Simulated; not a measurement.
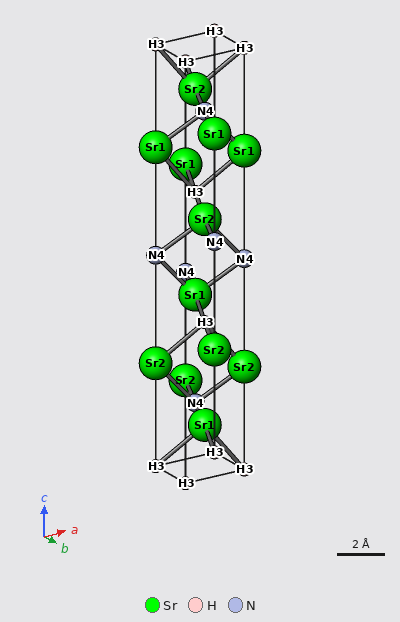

Fig. 1: The structure (ball-and-stick view of the cell 3 times as large as that of the calculation, set on its symmetry axes, seen at an oblique angle; atoms are numbered from 1 in the order of the input). Near neighbours in the crystal (not all of them lie inside the picture): Sr has 3 H at 2.78 Å and 3 N at 2.65 Å; H has 6 Sr at 2.78 Å; N has 6 Sr at 2.65 Å.

## Two runs on Sr2HN

System: Sr2HN (R-3m, 4 atoms in the cell).
Method of run 1: DFT PBE, scalar-relativistic, plane waves, PAW, no spin polarisation.

The structure derives from a Materials Project entry. Text and figures count atoms from 1; the logs count them from 0 in places.

**Input, run 1**
```yaml
crystal:
  lattice:
    - [1.9378047969, 1.1187921211, 6.1620900671]
    - [-1.9378047969, 1.1187921211, 6.1620900671]
    - [0.0, -2.2375842422, 6.1620900671]
  atoms:
    - { symbol: Sr, position: [0.7561079337, 0.7561079337, 0.7561079337] }
    - { symbol: Sr, position: [0.2438920663, 0.2438920663, 0.2438920663] }
    - { symbol: H, position: [0.0, 0.0, 0.0] }
    - { symbol: "N", position: [0.5, 0.5, 0.5] }
basis:
  ecutwfc: 520.0
kpoints:
  mp_grid: { grid: [9, 9, 9] }
hamiltonian:
  xc: pbe
scf:
  occupations: { method: gaussian, width: 0.05 }
output:
  forces: true
  stress: true
  eigenvalues: true
```

Command:
```bash
dft run input.yaml --threads 1 --pin off --max-ram 2048MiB --backend cpu --events-out ev --progress --plain --runs-dir out
```

Hardware: 1 thread of Intel Xeon @ 2.50GHz (Skylake/Cascade Lake), 32 GiB of memory available, shared host.

**Output, shortened to warnings, some set-up lines, iterations and results (run 1)**
```
Basis set: ecut = 520 eV, 2153 PW (Γ), FFT grids on a1−a3, a2−a3, a3, exchange–correlation on 60×60×100 points (8 copies of the dense FFT grid, shifted against one another)
Symmetry: 12 space group operations
k-points: 85 of 729
Initial density: superposition of atomic densities (neutral atoms: chi_scale 0, normalization atom), corrected by the library's trained network
[...]
SCF iter   1: F=—  HF=-7490.661653 eV  |F-HF|=—  |Δ(HF+E_count)|=         —  Δρ=1.02e-3  dr2=1.95e-3  ethr=1.77e-3  ⟨swp⟩=10.1  Hψ=10314  notcnv=0
SCF iter   2: F=—  HF=-7490.663777 eV  |F-HF|=—  |Δ(HF+E_count)|=   2.12e-3  Δρ=7.97e-4  dr2=5.39e-4  ethr=7.51e-6  ⟨swp⟩=3.2  Hψ=3640  notcnv=0
SCF iter   3: F=—  HF=-7490.663896 eV  |F-HF|=—  |Δ(HF+E_count)|=   1.19e-4  Δρ=3.45e-4  dr2=6.95e-5  ethr=2.07e-6  ⟨swp⟩=2.4  Hψ=2429  notcnv=0
SCF iter   4: F=—  HF=-7490.664066 eV  |F-HF|=—  |Δ(HF+E_count)|=   1.70e-4  Δρ=9.40e-5  dr2=8.28e-6  ethr=2.67e-7  ⟨swp⟩=2.0  Hψ=2380  notcnv=0
SCF iter   5: F=—  HF=-7490.664063 eV  |F-HF|=—  |Δ(HF+E_count)|=   2.26e-6  Δρ=1.47e-5  dr2=1.64e-7  ethr=3.19e-8  ⟨swp⟩=2.2  Hψ=2410  notcnv=0
SCF iter   6: F=-7490.664063 eV  HF=-7490.664063 eV  |F-HF|=5.31e-9  |Δ(HF+E_count)|=   5.74e-8  Δρ=4.48e-6  dr2=1.65e-8  ethr=3.85e-10  ⟨swp⟩=7.2  Hψ=7573  notcnv=0
SCF 1 converged in 6 iterations: F = -7490.664063 eV  dr2 = 1.65e-8
SCF converged after 6 iterations
Free energy (F): -7490.664063 eV
Harris-Foulkes:  -7490.664063 eV  (|F-HF|=5.31e-9)
Internal energy: -7490.664063 eV  (E = F + TS)
E sigma→0 (E₀):  -7490.664063 eV
Fermi energy:    7.781849 eV
--- Per-component energies (eV) ---
  E_band       = -177.271256
  E_kinetic    = 631.321845
  E_local      = -1555.545721  (includes V_loc(G=0)·N_el)
  E_nonlocal   = 450.711140
  E_hartree    = 404.360266
  E_xc         = -416.294267
  E_vxc        = -412.815387  (∫ρ·V_xc dr)
  E_paw        = -5516.033506  (= ΣΔE_a)
  E_vpaw       = -99.664302  (= ΣTr[D̂ρ^β])
  E_aug_tail   = -0.000274  (compensation charges beyond the density's cutoff)
  E_ewald      = -1489.183546
  E_smearing   = -0.000000  (= −TS)
  E_closure    = 0.000000  (closes the sum)
  Σ components = -7490.664063   (vs F -7490.664063, Δ=0.00e0)
--- Forces (eV/Å), atoms counted from 1 ---
  atom   1  Sr     0.00000000     0.00000000     0.96860208
  atom   2  Sr     0.00000000    -0.00000000    -0.96860208
  atom   3  H      0.00000000     0.00000000     0.00000000
  atom   4  N      0.00000000    -0.00000000     0.00000000
  max |Σ_I F_I| component: 2.22e-16 eV/Å
--- Stress (GPa, compression-positive) ---
       -2.105883       0.000000       0.000000
        0.000000      -2.105883      -0.000000
        0.000000       0.000000      -2.335678
  P = ⅓ Tr σ = -2.1825 GPa (-21.825 kbar)
```

The input of run 2 differs as follows (lines with − go, lines with + come):
```diff
-    - { symbol: Sr, position: [0.7561079337, 0.7561079337, 0.7561079337] }
-    - { symbol: Sr, position: [0.2438920663, 0.2438920663, 0.2438920663] }
+    - { symbol: Sr, position: [0.7670005321, 0.7670005321, 0.7670005321] }
+    - { symbol: Sr, position: [0.2329994679, 0.2329994679, 0.2329994679] }
```

Predict how the results change.

With the same functional and potentials, run 2 lies 21.4 meV per atom higher. The gap on the mesh goes from 1.53 to 2.23 eV. The pressure goes from −2.18 to 2.51 GPa. The largest force goes from 0.969 to 1.422 eV/Å. The number of SCF iterations is the same.

**Output, shortened to warnings, some set-up lines, iterations and results (run 2)**
```
Basis set: ecut = 520 eV, 2153 PW (Γ), FFT grids on a1−a3, a2−a3, a3, exchange–correlation on 60×60×100 points (8 copies of the dense FFT grid, shifted against one another)
Symmetry: 12 space group operations
k-points: 85 of 729
Initial density: superposition of atomic densities (neutral atoms: chi_scale 0, normalization atom), corrected by the library's trained network
[...]
SCF iter   1: F=—  HF=-7490.576771 eV  |F-HF|=—  |Δ(HF+E_count)|=         —  Δρ=1.19e-3  dr2=8.34e-4  ethr=1.77e-3  ⟨swp⟩=9.0  Hψ=10129  notcnv=0
SCF iter   2: F=—  HF=-7490.578420 eV  |F-HF|=—  |Δ(HF+E_count)|=   1.65e-3  Δρ=4.91e-4  dr2=1.84e-4  ethr=3.21e-6  ⟨swp⟩=3.4  Hψ=4086  notcnv=0
SCF iter   3: F=—  HF=-7490.578590 eV  |F-HF|=—  |Δ(HF+E_count)|=   1.70e-4  Δρ=2.07e-4  dr2=1.73e-5  ethr=7.07e-7  ⟨swp⟩=2.0  Hψ=2246  notcnv=0
SCF iter   4: F=—  HF=-7490.578644 eV  |F-HF|=—  |Δ(HF+E_count)|=   5.42e-5  Δρ=6.05e-5  dr2=1.62e-6  ethr=6.65e-8  ⟨swp⟩=2.0  Hψ=2354  notcnv=0
SCF iter   5: F=—  HF=-7490.578649 eV  |F-HF|=—  |Δ(HF+E_count)|=   5.44e-6  Δρ=1.38e-5  dr2=1.22e-7  ethr=6.22e-9  ⟨swp⟩=2.1  Hψ=2381  notcnv=0
SCF iter   6: F=-7490.578649 eV  HF=-7490.578649 eV  |F-HF|=6.20e-9  |Δ(HF+E_count)|=   3.36e-8  Δρ=5.54e-6  dr2=2.36e-8  ethr=3.85e-10  ⟨swp⟩=7.0  Hψ=7528  notcnv=0
SCF 1 converged in 6 iterations: F = -7490.578649 eV  dr2 = 2.36e-8
SCF converged after 6 iterations
Free energy (F): -7490.578649 eV
Harris-Foulkes:  -7490.578649 eV  (|F-HF|=6.20e-9)
Internal energy: -7490.578649 eV  (E = F + TS)
E sigma→0 (E₀):  -7490.578649 eV
Fermi energy:    7.890086 eV
--- Per-component energies (eV) ---
  E_band       = -178.261176
  E_kinetic    = 636.108314
  E_local      = -1713.123514  (includes V_loc(G=0)·N_el)
  E_nonlocal   = 451.279312
  E_hartree    = 481.125714
  E_xc         = -417.745985
  E_vxc        = -414.752310  (∫ρ·V_xc dr)
  E_paw        = -5516.360203  (= ΣΔE_a)
  E_vpaw       = -100.024543  (= ΣTr[D̂ρ^β])
  E_aug_tail   = -0.000267  (compensation charges beyond the density's cutoff)
  E_ewald      = -1411.862020
  E_smearing   = -0.000000  (= −TS)
  E_closure    = -0.000000  (closes the sum)
  Σ components = -7490.578649   (vs F -7490.578649, Δ=0.00e0)
--- Forces (eV/Å), atoms counted from 1 ---
  atom   1  Sr     0.00000000    -0.00000000    -1.42157631
  atom   2  Sr     0.00000000     0.00000000     1.42157631
  atom   3  H      0.00000000     0.00000000     0.00000000
  atom   4  N      0.00000000     0.00000000    -0.00000000
  max |Σ_I F_I| component: 6.66e-16 eV/Å
--- Stress (GPa, compression-positive) ---
        0.997438       0.000000       0.000000
        0.000000       0.997438      -0.000000
        0.000000      -0.000000       5.535176
  P = ⅓ Tr σ = 2.5100 GPa (25.100 kbar)
```

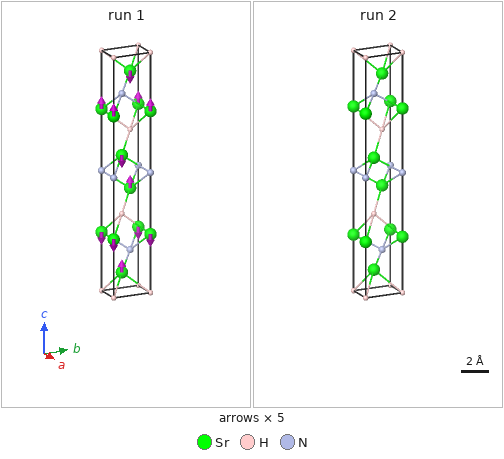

Fig. 2: The two input geometries at one scale (ball-and-stick view of the cell 3 times as large as that of the calculation, set on its symmetry axes, seen slightly off an axis). The pink arrows on the first give the shifts of the atoms relative to the cell, magnified 5 times. The largest moves, 0.20 Å, are those of Sr atoms. H and N stay in place. The cell doesn't change. Among the contacts that change: H–Sr 2.782 → 2.906 Å, N–Sr 2.654 → 2.552 Å.

**The two runs side by side**

```csv
quantity,run 1,run 2
outcome,converged,converged
free energy per atom (eV),−1872.6660,−1872.6447
gap on the mesh (eV),1.53,2.23
pressure (GPa),−2.18,2.51
largest force (eV/Å),0.969,1.422
SCF iterations,6,6
irreducible k-points,85,85
plane waves at Γ,2153,2153
wall time (shared host),7.7 s,7.4 s
```
